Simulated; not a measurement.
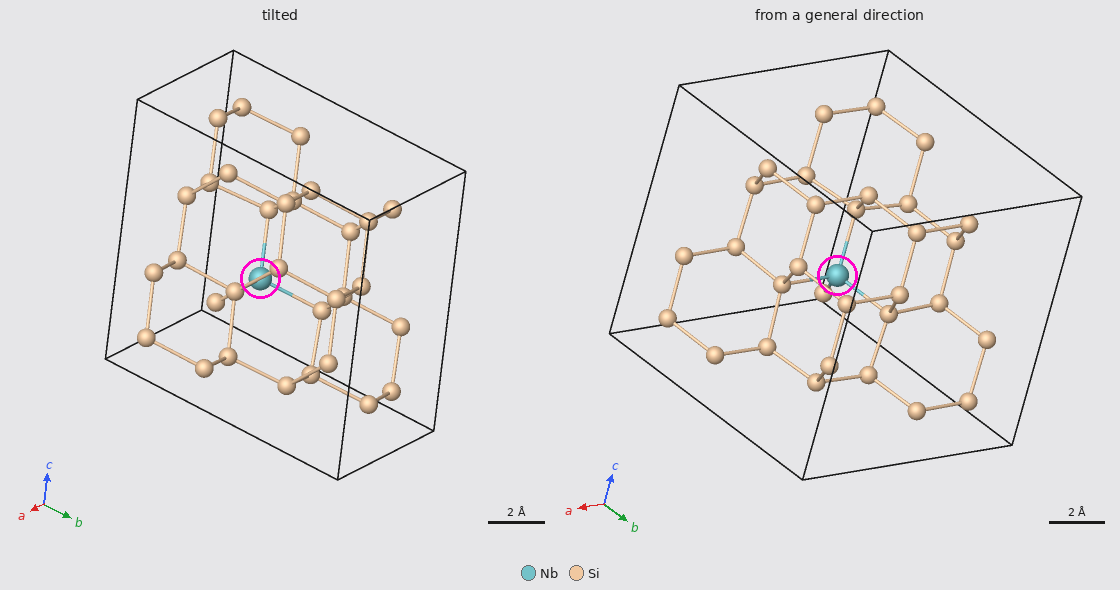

Drawn in the ball-and-stick manner and seen slightly off an axis and from a general direction. The box is the supercell; atoms on or close to its faces, edges and corners are drawn wherever they repeat. The host is Si, in a cell of 32 sites, and the cell is neutral. A ring marks the defect's site.

Q: How does this supercell depart from the perfect host?

A: Niobium on a silicon site (a substitutional impurity). It is bonded to four Si in a tetrahedral arrangement at about 2.5 Å.

The numbers come from DFT PBE, scalar-relativistic, plane waves, PAW, using wavefunction cutoff 420 eV, the zone sampled with 2×2×2 points, Gaussian smearing of 0.02 eV, collinear spins.

Q: Does the cell have a net magnetic moment?

A: Yes, a net moment of 1.0 μB per cell in this solution, though bands are partly filled on the k-mesh, so it needn't be a moment of the defect.

The atoms were relaxed in the host's cell with DFT PBE, scalar-relativistic, plane waves, PAW.

Timing: the PBE relaxation behind this (32 atoms in its input) took 33 s (wall time) on 8 threads of Arm Neoverse V1, with a peak memory of 1.6 GiB. The machine was shared, so the time is rough. The program was a development build.
